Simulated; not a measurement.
**F2 on NbN (111)**

This session takes NbN and sets out to adsorb F2 from several starts and take the binding apart.

Program: an electronic-structure code. Level of theory: DFT PBE+D3(BJ), scalar-relativistic, plane waves, PAW. These are calculated values, not measurements.

3 further runs of the same task are left out: 3 set aside as unsound or not needed.

### Step 1. The starting structure

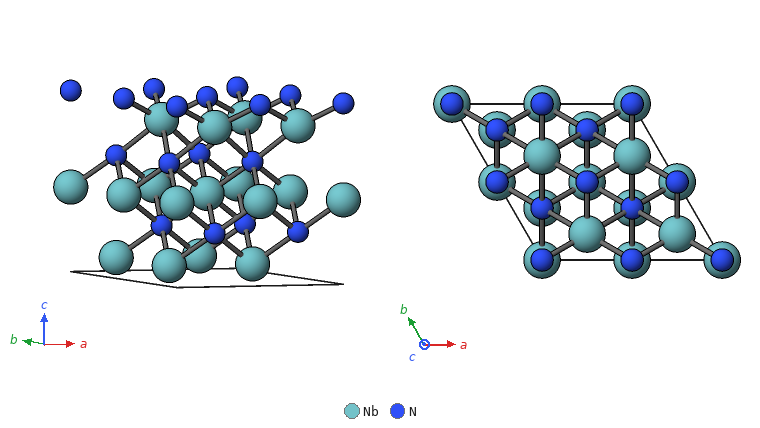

Start, viewed from the side (left, normal up) and from above (right); niobium teal, nitrogen blue; 1×1 surface cells, with atoms on the cell's edges repeated; the outline under the slab is one cell, and the vacuum is left out.

As a file:

```xyz
24
Lattice="6.2012 0.0000 0.0000 -3.1006 5.3704 0.0000 0.0000 0.0000 22.3290" Properties=species:S:1:pos:R:3 pbc="T T T"
Nb    0.0000    1.7901    8.0000
Nb   -1.5503    4.4753    8.0000
Nb    3.1006    1.7901    8.0000
Nb    1.5503    4.4753    8.0000
N     1.5503    0.8951    9.2658
N     0.0000    3.5802    9.2658
N     4.6509    0.8951    9.2658
N     3.1006    3.5802    9.2658
Nb    1.5503    2.6852   10.5316
Nb    3.1006    0.0000   10.5316
Nb   -1.5503    2.6852   10.5316
Nb    0.0000    0.0000   10.5316
N     3.1006    1.7901   11.7869
N     1.5503    4.4753   11.7869
N     0.0000    1.7901   11.7869
N    -1.5503    4.4753   11.7869
Nb    3.1006    3.5802   13.1976
Nb    4.6509    0.8951   13.1976
Nb    0.0000    3.5802   13.1976
Nb    1.5503    0.8951   13.1976
N    -1.5503    2.6852   14.1056
N     0.0000    0.0000   14.1056
N     1.5503    2.6852   14.1056
N     3.1006    0.0000   14.1056
```

Planes are indexed in the bulk's conventional cell (Fm-3m (No. 225)), a = 4.385 Å, b = 4.385 Å, c = 4.385 Å, α = 90.00°, β = 90.00°, γ = 90.00°.

It is a (111) slab, 6.3 Å thick as cut, with 16 Å of vacuum, in a 2×2 surface cell; its outer planes are N (top) and Nb (bottom). An earlier relaxation, lower half held, gave -59257.1880 eV, work function 5.66 eV (top face), 4.81 eV (bottom face), dipole along +c -0.157 e·Å per cell.

### Step 2. F2, upright, over a bridge (Nb-Nb) site

File input.yaml:

```yaml
crystal:
  lattice:
    - [6.2011598397, 0.0, 0.0]
    - [-3.1005799199, 5.3703619541, 0.0]
    - [0.0, 0.0, 25.7441322587]
  atoms:
    - { symbol: Nb, position: [0.1666666667, 0.3333333333, 0.3107504234] }
    - { symbol: Nb, position: [0.1666666667, 0.8333333333, 0.3107504234] }
    - { symbol: Nb, position: [0.6666666667, 0.3333333333, 0.3107504234] }
    - { symbol: Nb, position: [0.6666666667, 0.8333333333, 0.3107504234] }
    - { symbol: "N", position: [0.3333333333, 0.1666666667, 0.3599191598] }
    - { symbol: "N", position: [0.3333333333, 0.6666666667, 0.3599191598] }
    - { symbol: "N", position: [0.8333333333, 0.1666666667, 0.3599191598] }
    - { symbol: "N", position: [0.8333333333, 0.6666666667, 0.3599191598] }
    - { symbol: Nb, position: [0.5, 0.5, 0.4090878962] }
    - { symbol: Nb, position: [0.5, 0.0, 0.4090878962] }
    - { symbol: Nb, position: [0.0, 0.5, 0.4090878962] }
    - { symbol: Nb, position: [0.0, 0.0, 0.4090878962] }
    - { symbol: "N", position: [0.6666666667, 0.3333333333, 0.4578489802] }
    - { symbol: "N", position: [0.6666666667, 0.8333333333, 0.4578489802] }
    - { symbol: "N", position: [0.1666666667, 0.3333333333, 0.4578489802] }
    - { symbol: "N", position: [0.1666666667, 0.8333333333, 0.4578489802] }
    - { symbol: Nb, position: [0.8333333333, 0.6666666667, 0.5126446613] }
    - { symbol: Nb, position: [0.8333333333, 0.1666666667, 0.5126446613] }
    - { symbol: Nb, position: [0.3333333333, 0.6666666667, 0.5126446613] }
    - { symbol: Nb, position: [0.3333333333, 0.1666666667, 0.5126446613] }
    - { symbol: "N", position: [0.0, 0.5, 0.5479142413] }
    - { symbol: "N", position: [0.0, 0.0, 0.5479142413] }
    - { symbol: "N", position: [0.5, 0.5, 0.5479142413] }
    - { symbol: "N", position: [0.5, 0.0, 0.5479142413] }
    - { symbol: F, position: [0.0833333333, 0.6666666667, 0.6345359218] }
    - { symbol: F, position: [0.0833333333, 0.6666666667, 0.6895037873] }
basis:
  ecutwfc: 420
kpoints:
  mp_grid: { grid: [4, 4, 1] }
hamiltonian:
  xc: pbe
  dispersion: d3bj
scf:
  occupations: { method: gaussian, width: 0.1 }
output:
  forces: true
  eigenvalues: true
  write_density: true
  write_potential: true
  elf: true
  volumetric_format: npy
relax:
  adjacent_minimum: "off"
  f_tol: 0.04
  max_steps: 100
  constraints: [{ sites: [0, 1, 2, 3, 4, 5, 6, 7, 8, 9, 10, 11] }]
efield:
  axis: 3
  dipole_correction: true
  ramp_width: 0.04
```

On the command line:

```
$ dft run input.yaml --threads 4 --pin off --max-ram 10240MiB --backend cpu --events-out ev --progress --plain --runs-dir out
```

Log:

```text
Warning: RAYON_NUM_THREADS=4 ignored (pool sized by the plan → 4); use --threads N
Engine: dft, x86_64-unknown-linux-gnu
Pseudopotentials: kind: paw
Pseudopotential: Nb, paw, valence charge 13, recommended cutoff 420 eV (normal), Nb.paw
Pseudopotential: N, paw, valence charge 5, recommended cutoff 420 eV (normal), N.paw
Pseudopotential: F, paw, valence charge 7, recommended cutoff 420 eV (normal), F.paw
Functional definition: PBE
  parameter kappa = 0.804
  parameter beta = 0.06672455060314922
  exchange = pbe_x(kappa = kappa, mu = beta*pi^2/3)
  correlation = pbe_c(beta = beta)
Crystal: 26 atoms, lattice volume = 857.343 Å³
Basis set: ecut = 420 eV, 16773 PW (Γ), exchange–correlation on 90×90×360 points (8 copies of the dense FFT grid, shifted against one another)
Bands: 141, of which v1, the nominal top of the filled ones, is band 115 counted from 1 (114 counted from 0)
Symmetry: 2 space group operations
Space group: Cm (ITA 8), of the structure as read, at distance tolerance 9.5e-5 Å
k-points: 7 of 16 (time reversal used)
Non-local potential: Nb, projectors of the file, l = 0: 3, l = 1: 2, l = 2: 2, l = 3: 1
Non-local potential: N, projectors of the file, l = 0: 2, l = 1: 2, l = 2: 1
Non-local potential: F, projectors of the file, l = 0: 2, l = 1: 2, l = 2: 1
PAW form: soft (Blöchl's): semilocal exchange-correlation on the pseudo side does not see the compensation charge
PAW one-centre angular grid: Nb, 590 points (default); XC on 64 Gauss nodes
PAW one-centre angular grid: N, 110 points (default); XC on 64 Gauss nodes
PAW one-centre angular grid: F, 110 points (default); XC on 64 Gauss nodes
Initial density: superposition of atomic densities (neutral atoms: chi_scale 0, normalization atom), corrected by the library's trained network
Initial wavefunctions: pseudopotential atomic-orbital guess
Functional: x = pbe(κ = 0.804, μ = 0.2195149727645171), c = pbe(β = 0.06672455060314922)
SCF iter   1: F=—  HF=-60868.720036 eV  |F-HF|=—  |Δ(HF+E_count)|=         —  Δρ=7.34e-3  dr2=6.38e0  ethr=1.77e-3  p=-0.285 e·Å  D=-6.01e-2 V/Å  ΔV_dip=1.55 eV  dr2_dipole=1.61e0  V_vac-E_F(+/−)=6.39/4.84 eV  ⟨swp⟩=7.7  Hψ=4796  notcnv=0
efield: sawtooth ramp at fractional position 0.9801 (placed from the atoms, in the widest stretch of the axis that holds none; the zero of the levels goes with the place), width 0.0400; the density the first Hamiltonian is built on has a dipole p = -0.285 e·Å; the dipole correction subtracts the counter field D = -6.01e-2 V/Å, which shifts the + side's vacuum level by +1.55 eV against the − side's; the planar-averaged density in the ramp window peaks in size at 5.6e-5 e/Å³
preconditioner: auto → LDOS  [metal: Δε(μ)=0.002 eV  Ē_g=8.033 eV  σ=0.100 eV  W_gap=0.01  n_scr=148 (ndim 8)  ℏωp=14.6 eV  f_vac=0.598  D(μ)=23.54/eV (n_scr^D=150)  β→1.0]
SCF iter   2: F=—  HF=-60868.566255 eV  |F-HF|=—  |Δ(HF+E_count)|=   1.54e-1  Δρ=3.76e-3  dr2=8.19e-1  ethr=1.77e-3  p=-0.291 e·Å  D=-6.14e-2 V/Å  ΔV_dip=1.58 eV  dr2_dipole=2.22e-1  V_vac-E_F(+/−)=6.43/4.85 eV  ⟨swp⟩=2.0  Hψ=1176  notcnv=0  defer=3
SCF iter   3: F=—  HF=-60868.543829 eV  |F-HF|=—  |Δ(HF+E_count)|=   2.24e-2  Δρ=4.28e-3  dr2=2.14e-1  ethr=3.56e-4  p=-0.265 e·Å  D=-5.60e-2 V/Å  ΔV_dip=1.44 eV  dr2_dipole=2.23e-2  V_vac-E_F(+/−)=6.28/4.84 eV  ⟨swp⟩=2.6  Hψ=1522  notcnv=0  defer=37
SCF iter   4: F=—  HF=-60868.536251 eV  |F-HF|=—  |Δ(HF+E_count)|=   7.58e-3  Δρ=1.07e-3  dr2=1.40e-2  ethr=9.32e-5  p=-0.282 e·Å  D=-5.96e-2 V/Å  ΔV_dip=1.53 eV  dr2_dipole=3.32e-3  V_vac-E_F(+/−)=6.36/4.82 eV  ⟨swp⟩=2.6  Hψ=1503  notcnv=0  defer=37
SCF iter   5: F=—  HF=-60868.535370 eV  |F-HF|=—  |Δ(HF+E_count)|=   8.81e-4  Δρ=2.26e-4  dr2=1.42e-3  ethr=6.09e-6  p=-0.281 e·Å  D=-5.93e-2 V/Å  ΔV_dip=1.53 eV  dr2_dipole=3.49e-4  V_vac-E_F(+/−)=6.34/4.82 eV  ⟨swp⟩=2.1  Hψ=1527  notcnv=0  defer=39
SCF iter   6: F=—  HF=-60868.535650 eV  |F-HF|=—  |Δ(HF+E_count)|=   2.80e-4  Δρ=5.51e-5  dr2=1.24e-4  ethr=6.18e-7  p=-0.281 e·Å  D=-5.93e-2 V/Å  ΔV_dip=1.53 eV  dr2_dipole=1.74e-5  V_vac-E_F(+/−)=6.34/4.82 eV  ⟨swp⟩=2.0  Hψ=1239  notcnv=0  defer=39
SCF iter   7: F=-60868.535653 eV  HF=-60868.535663 eV  |F-HF|=9.52e-6  |Δ(HF+E_count)|=   1.28e-5  Δρ=2.01e-5  dr2=1.50e-5  ethr=1.74e-8  p=-0.281 e·Å  D=-5.93e-2 V/Å  ΔV_dip=1.53 eV  dr2_dipole=2.69e-6  V_vac-E_F(+/−)=6.34/4.81 eV  ⟨swp⟩=22.0  Hψ=11400  notcnv=0
SCF 1 converged in 7 iterations: F = -60868.535653 eV  dr2 = 1.50e-5
relax step   1: F+E_penalty+E_count = -60868.53565313 eV  Δ(F+E_penalty+E_count) = +0.000e0 eV  max|allowed force component| = 1.204e0 eV/Å  Δτ_max = 0.0000 Å  (7 SCF iters, dr2 threshold 4.00e-5 eV, accepted)
[... from here on, the SCF cycles and remarks between the steps are left out, and one step in 2 is shown ...]
relax step   2: F+E_penalty+E_count = -60868.60114452 eV  Δ(F+E_penalty+E_count) = -6.549e-2 eV  max|allowed force component| = 1.192e-1 eV/Å  Δτ_max = 0.1938 Å  (7 SCF iters, dr2 threshold 9.06e-5 eV, accepted)
relax step   4: F+E_penalty+E_count = -60868.60489485 eV  Δ(F+E_penalty+E_count) = -3.750e-3 eV  max|allowed force component| = 2.103e-1 eV/Å  Δτ_max = 0.0771 Å  (8 SCF iters, accepted)
relax step   6: F+E_penalty+E_count = -60868.62140793 eV  Δ(F+E_penalty+E_count) = -8.519e-3 eV  max|allowed force component| = 1.811e-1 eV/Å  Δτ_max = 0.0765 Å  (5 SCF iters, dr2 threshold 2.48e-5 eV, accepted)
relax step   8: F+E_penalty+E_count = -60868.65526484 eV  Δ(F+E_penalty+E_count) = -2.083e-2 eV  max|allowed force component| = 4.738e-1 eV/Å  Δτ_max = 0.0516 Å  (5 SCF iters, dr2 threshold 1.00e-4 eV, accepted)
relax step  10: F+E_penalty+E_count = -60868.72541691 eV  Δ(F+E_penalty+E_count) = -3.948e-2 eV  max|allowed force component| = 6.384e-1 eV/Å  Δτ_max = 0.0414 Å  (5 SCF iters, dr2 threshold 1.00e-4 eV, accepted)
relax step  12: F+E_penalty+E_count = -60868.84521198 eV  Δ(F+E_penalty+E_count) = -7.723e-2 eV  max|allowed force component| = 5.473e-1 eV/Å  Δτ_max = 0.1923 Å  (6 SCF iters, dr2 threshold 1.00e-4 eV, accepted)
relax step  14: F+E_penalty+E_count = -60868.87051659 eV  Δ(F+E_penalty+E_count) = +1.110e-2 eV  max|allowed force component| = 4.527e-1 eV/Å  Δτ_max = 0.1105 Å  (7 SCF iters, dr2 threshold 1.06e-5 eV, rejected (line search))
relax step  16: F+E_penalty+E_count = -60868.90128332 eV  Δ(F+E_penalty+E_count) = -1.744e-3 eV  max|allowed force component| = 1.449e-1 eV/Å  Δτ_max = 0.0571 Å  (7 SCF iters, dr2 threshold 3.01e-6 eV, accepted)
relax step  18: F+E_penalty+E_count = -60868.90468767 eV  Δ(F+E_penalty+E_count) = -5.689e-4 eV  max|allowed force component| = 3.584e-2 eV/Å  Δτ_max = 0.0173 Å  (7 SCF iters, accepted)
WARN: The output density's exchange-correlation potential varies sharply where the density is thin. Do not read a vacuum level from v_tot or v_xc, or from such a field of the output density. On a cell that repeats whose density bears no net charge and no dipole along the vacuum's axis use v_es (v_loc + v_h of the components); under efield.dipole_correction with no amplitude use v_es + v_field, which holds any external_charges[].barrier, or the levels of the report's work_function block, which leave it out; under a non-zero efield.amplitude the vacuum is tilted and has no level; on a cell that repeats and bears such a dipole with no correction it is tilted too, and efield.dipole_correction with no amplitude gives each side of its ramp a level where efield: is served; in a cell that repeats whose density bears a net charge (total_charge, or a fill off its count) it is curved and has none; of a slab under crystal.periodic whose density bears no net charge use v_es, which has a level on each side, short of where the two are joined; of another it falls or rises all the way out and has none; of a slab beside external_charges read slab_vacuum_level instead, which it has where they leave it neutral. The grid or the basis barely resolves most such structure, and the values can differ between equally converged runs; as a rule a tighter scf.convergence.dr2_threshold does not remove it. Where the density itself ripples (under the LDA too) a higher basis.ecutwfc lessens it. The files hold the spikes' plane waves up to the density's cutoff. Files: v_tot_of_output_density and the like, and their columns of v_z.tsv (output.write_potential); v_xc_of_output_density and the like, and their columns of v_comp_z.tsv (output.write_potential_components). Measured: with its Gaussian average of σ = 0.25 Å subtracted twice, the exchange-correlation potential is over 0.1 eV at 703 of the grid points where the equally averaged density (valence and model cores) is under 1e-3 e/Å³, and 0.264 eV at the most among them, at an averaged density of 6.1e-4 e/Å³. The input density's (outcome.potential() and, of a run that writes arrays, v_tot and v_xc) is over 0.1 eV, so measured, at 956 points of its own thin density, 0.265 eV at the most. See output.write_potential in the manual, Limitations
SCF converged after 7 iterations
Free energy (F): -60868.904688 eV
Harris-Foulkes:  -60868.904687 eV  (|F-HF|=1.89e-7)
Internal energy: -60868.846699 eV  (E = F + TS)
E sigma→0 (E₀):  -60868.875693 eV
Entropy (-TS):   -0.057988 eV (-2.230 meV/atom)
Fermi energy:    1.954788 eV
Dipole field:    D = -0.082610 V/Å  (p = -0.391404 e·Å, saw-weighted, corrected)
Work function:   Φ+ = 7.0106 eV   Φ− = 4.8838 eV
Levels:          The Fermi level and band energies are counted from a zero that moves with the ramp; work functions are not
--- Per-component energies (eV) ---
  E_band       = -4125.180403
  E_kinetic    = 6712.825085
  E_local      = -281946.273355  (includes V_loc(G=0)·N_el)
  E_nonlocal   = 2112.781622
  E_hartree    = 137169.693701
  E_xc         = -2987.804137
  E_vxc        = -3677.745855  (∫ρ·V_xc dr)
  E_paw        = -38796.816774  (= ΣΔE_a)
  E_vpaw       = -1635.523032  (= ΣTr[D̂ρ^β])
  E_aug_tail   = 0.005107  (compensation charges beyond the density's cutoff)
  E_efield     = 0.016167  (sawtooth field / dipole correction)
  E_vefield    = -30.635211  (∫n·V_field dr)
  E_ewald      = 116875.375361
  E_disp       = -8.649475  (pairwise vdW)
  E_smearing   = -0.057988  (= −TS)
  E_closure    = -0.000000  (closes the sum)
  Σ components = -60868.904688   (vs F -60868.904688, Δ=0.00e0)
--- Forces (eV/Å), atoms counted from 1 ---
  atom   1  Nb    -0.09370451     0.07971750     0.87159641
  atom   2  Nb    -0.00000000     0.12537312     0.39703555
  atom   3  Nb     0.09370451     0.07971750     0.87159641
  atom   4  Nb    -0.00000000     0.09277472     0.98434829
  atom   5  N     -0.00000000     0.08603057    -0.90305043
  atom   6  N      0.08687581    -0.07852751    -1.06379227
  atom   7  N     -0.00000000     0.01360294    -1.49506506
  atom   8  N     -0.08687581    -0.07852751    -1.06379227
  atom   9  Nb    -0.00000000     0.03968731    -0.17358140
  atom  10  Nb     0.86461975     0.24088294     0.56393238
  atom  11  Nb     0.00000000    -0.83101563     0.46024862
  atom  12  Nb    -0.86461975     0.24088294     0.56393238
  atom  13  N      0.00261828     0.00081705    -0.00377606
  atom  14  N      0.00000000    -0.00175396    -0.00501860
  atom  15  N     -0.00261828     0.00081705    -0.00377606
  atom  16  N      0.00000000    -0.00812382     0.00599141
  atom  17  Nb    -0.01099327     0.00064544     0.00890066
  atom  18  Nb     0.00000000    -0.00601678    -0.00379792
  atom  19  Nb     0.01099327     0.00064544     0.00890066
  atom  20  Nb    -0.00000000     0.03583621    -0.00957501
  atom  21  N     -0.00000000     0.01029927    -0.00673855
  atom  22  N     -0.00768154    -0.01317528     0.00274535
  atom  23  N      0.00000000    -0.01164638    -0.00763031
  atom  24  N      0.00768154    -0.01317528     0.00274535
  atom  25  F      0.00000000    -0.00495166    -0.00324754
  atom  26  F      0.00000000    -0.00085651     0.00097446
  max |Σ_I F_I| component: 1.06e-4 eV/Å
--- Band table (eV; the first three rows and the last of 7) ---
[... 4 lines left out ...]
--- Relaxed structure (18 steps of the walk, 16 accepted, 0 SCFs on fresh bases) ---
  F+E_penalty+E_count = -60868.90468767 eV   max|allowed force component| = 3.584e-2 eV/Å
  atoms:
    - { symbol: Nb, position: [0.16666666665000004, 0.3333333332999999, 0.3107504234] }
    - { symbol: Nb, position: [0.16666666665000007, 0.8333333332999998, 0.3107504234] }
    - { symbol: Nb, position: [0.6666666666499999, 0.3333333332999999, 0.3107504234] }
    - { symbol: Nb, position: [0.66666666665, 0.8333333332999998, 0.3107504234] }
    - { symbol: N, position: [0.33333333335000004, 0.16666666669999997, 0.35991915979999994] }
    - { symbol: N, position: [0.3333333333499999, 0.6666666666999999, 0.35991915979999994] }
    - { symbol: N, position: [0.8333333333499998, 0.16666666669999997, 0.35991915979999994] }
    - { symbol: N, position: [0.8333333333499999, 0.6666666666999999, 0.35991915979999994] }
    - { symbol: Nb, position: [0.5, 0.4999999999999999, 0.40908789619999997] }
    - { symbol: Nb, position: [0.49999999999999994, -8.077935669463161e-28, 0.40908789619999997] }
    - { symbol: Nb, position: [5.551115123125783e-17, 0.4999999999999999, 0.40908789619999997] }
    - { symbol: Nb, position: [5.017354053582029e-17, -4.484155085839415e-44, 0.40908789619999997] }
    - { symbol: N, position: [0.6543825080398975, 0.3417599515213514, 0.45732460657297835] }
    - { symbol: N, position: [0.659369796809848, 0.818739593619696, 0.4573580388909698] }
    - { symbol: N, position: [0.18737744348145394, 0.3417599515213514, 0.45732460657297835] }
    - { symbol: N, position: [0.16914987996406616, 0.8382997599281321, 0.45807997569759973] }
    - { symbol: Nb, position: [0.8472435472099065, 0.6923096493686547, 0.5150257712218417] }
    - { symbol: Nb, position: [0.8385592040182439, 0.17711840803648843, 0.499429509966123] }
    - { symbol: Nb, position: [0.3450661021587481, 0.6923096493686547, 0.5150257712218417] }
    - { symbol: Nb, position: [0.34569470074546405, 0.1913894014909278, 0.5200538009631698] }
    - { symbol: N, position: [0.005942236147321978, 0.5118844722946437, 0.5443555611093354] }
    - { symbol: N, position: [0.01031989534352062, 0.013753034990343742, 0.5479885304200626] }
    - { symbol: N, position: [0.5091579933077769, 0.5183159866155537, 0.550189528171836] }
    - { symbol: N, position: [0.5034331396468231, 0.013753034990343742, 0.5479885304200626] }
    - { symbol: F, position: [0.04605276398275049, 0.592105527965501, 0.6311347196502235] }
    - { symbol: F, position: [0.07403293460502919, 0.6480658692100582, 0.6877431894805075] }
```

It took 3.3 min on 4 threads of AMD EPYC 9R45 (Zen 5), shared host; peak memory 2.7 GiB.

The steps of the relaxation:

```
step  E - E(step 1) (eV/cell)  largest force component (eV/Å)
   1                   0.0000                          1.2037
   2                  -0.0655                          0.1192
   3                  -0.0438                          0.7023
   4                  -0.0692                          0.2103
   5                  -0.0772                          0.1819
   6                  -0.0858                          0.1811
   7                  -0.0988                          0.3481
   8                  -0.1196                          0.4738
   9                  -0.1503                          0.5715
  10                  -0.1898                          0.6384
  11                  -0.2323                          0.6198
  12                  -0.3096                          0.5473
  13                  -0.3460                          0.2374
  14                  -0.3349                          0.4527
  15                  -0.3639                          0.1266
  16                  -0.3656                          0.1449
  17                  -0.3685                          0.0681
  18                  -0.3690                          0.0358
```

Step 1 is the start. Steps 3, 14 were tried and not accepted.

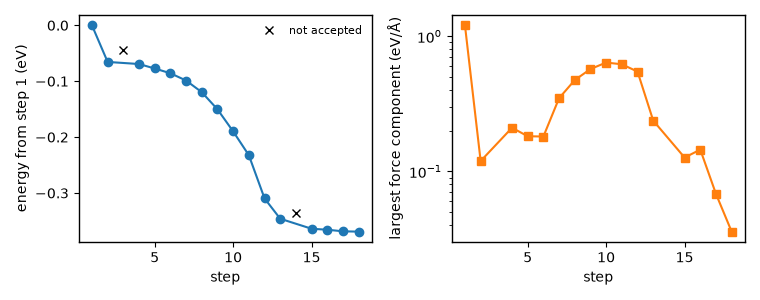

Energy and largest force along the relaxation.

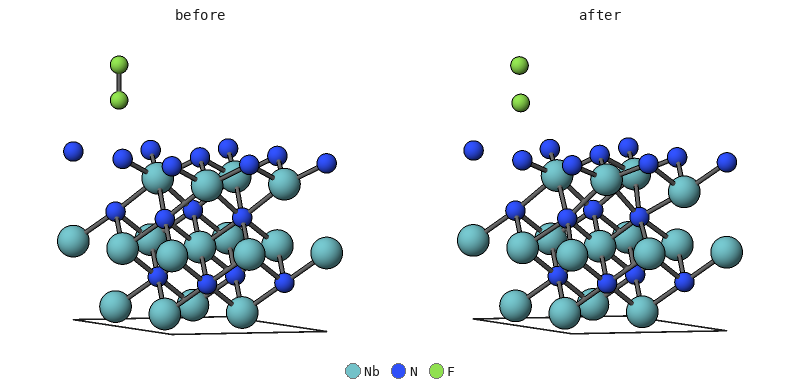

Before and after, at one scale.

A dipole layer in the vacuum cancels the field that periodic copies would set up if the slab's two faces differ.

Atoms 1, 2, 3, 4, 5, 6, 7, 8, 9, 10, 11, 12, counted from 1, stay fixed.

From the log: work function 7.01 eV (top face), 4.88 eV (bottom face); dipole along +c -0.391 e·Å per cell.

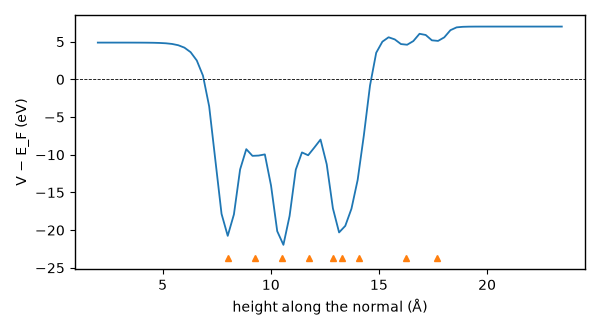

Plane-averaged electrostatic potential energy of an electron across the slab, counted from the Fermi level; triangles mark the atomic planes. The flat parts are the vacuum levels.

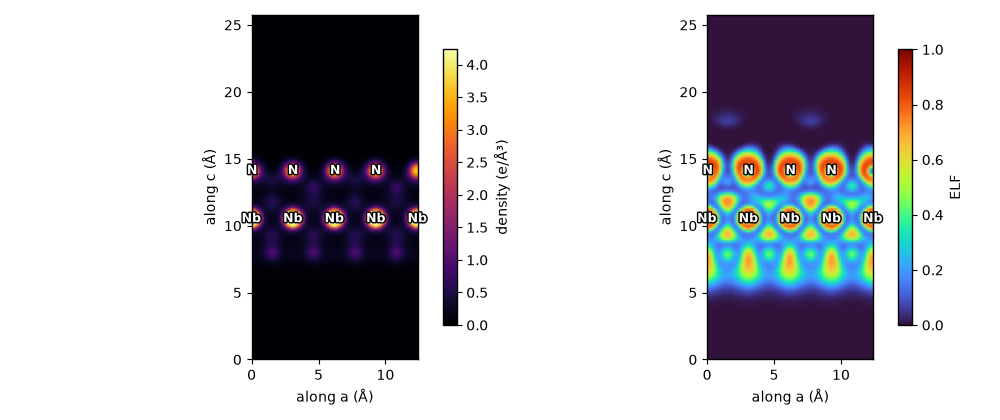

Density (left) and ELF (right) in a lattice plane of the grid's cell (edges 6.20 and 25.74 Å, at 0.000 of the third edge), which holds Nb and N. Only atoms in the plane are labelled; the density scale stops at 4.23 e/Å³. Both are smooth fields of the valence electrons: close to the nuclei they are not physical.

The highest ELF values outside the cores: 0.89 beside F, off the lines to its neighbours, 0.6 Å from F; 0.87 beside N, off the lines to its neighbours, 0.7 Å from N; 0.83 in the shell around N, 0.6 Å from N.

[end of part 1 of 3]
